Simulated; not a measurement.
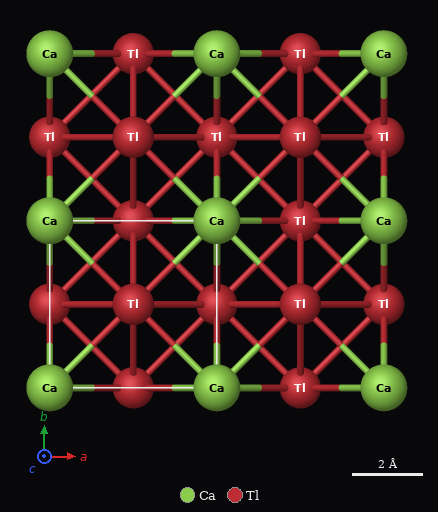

This is the input geometry for a relaxation of solid CaTl3 (set up in Pm-3m). A ball-and-stick model of the cell of the calculation, repeated 2 × 2 × 1 with one cell outlined, seen along the c axis.

The calculation used an electronic-structure code, DFT PBE, scalar-relativistic, plane waves, PAW.

Input
```yaml
crystal:
  lattice:
    - [4.82514191, 0.0, 0.0]
    - [0.0, 4.82514191, 0.0]
    - [0.0, 0.0, 4.82514191]
  atoms:
    - { symbol: Ca, position: [0.0, 0.0, 0.0] }
    - { symbol: Tl, position: [0.0, 0.5, 0.5] }
    - { symbol: Tl, position: [0.5, 0.5, 0.0] }
    - { symbol: Tl, position: [0.5, 0.0, 0.5] }
basis:
  ecutwfc: 420
kpoints:
  mp_grid: { grid: [10, 10, 10] }
hamiltonian:
  xc: pbe
scf:
  occupations: { method: gaussian, width: 0.1 }
output:
  forces: true
  stress: true
  eigenvalues: true
  write_density: true
  write_potential: true
  elf: true
  volumetric_format: npy
relax:
  adjacent_minimum: "off"
  f_tol: 0.01
  max_steps: 80
  cell: { stress_tol: 0.05 }
```

Command:
```bash
dft run input.yaml --threads 1 --pin off --max-ram 2048MiB --backend cpu --events-out ev --progress --plain --runs-dir out
```

> What does the optimiser find from here?

The energy falls by 4.5 meV per atom in 2 accepted moves (3 points after the start). All forces vanish by symmetry, so only the cell relaxes. Pressure: 1.34 GPa at the start and 0.01 GPa at the end. The SCF was repeated once at an unchanged geometry on a basis and grid sized afresh for the cell, which shifted the energy by 0.3 meV per atom at most. The atoms keep their places relative to the cell (all moves are under 0.005 Å). The volume changes by +4.0 %, with a = b = c 4.825 → 4.889 Å (+1.3 %). Some distances before and after: Ca1–Tl2 3.412 → 3.457 Å, Tl2–Tl3 3.412 → 3.457 Å. The space group stays Pm-3m (No. 221). The run took 14 s on 1 thread of AMD EPYC 9R45 96-Core Processor (Zen 5), on a shared host, peak memory 0.52 GiB.

The end point in the same view:

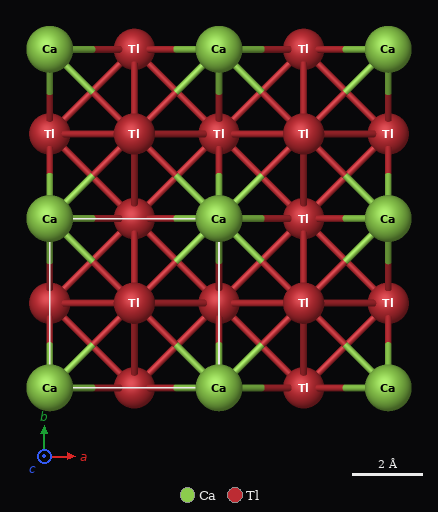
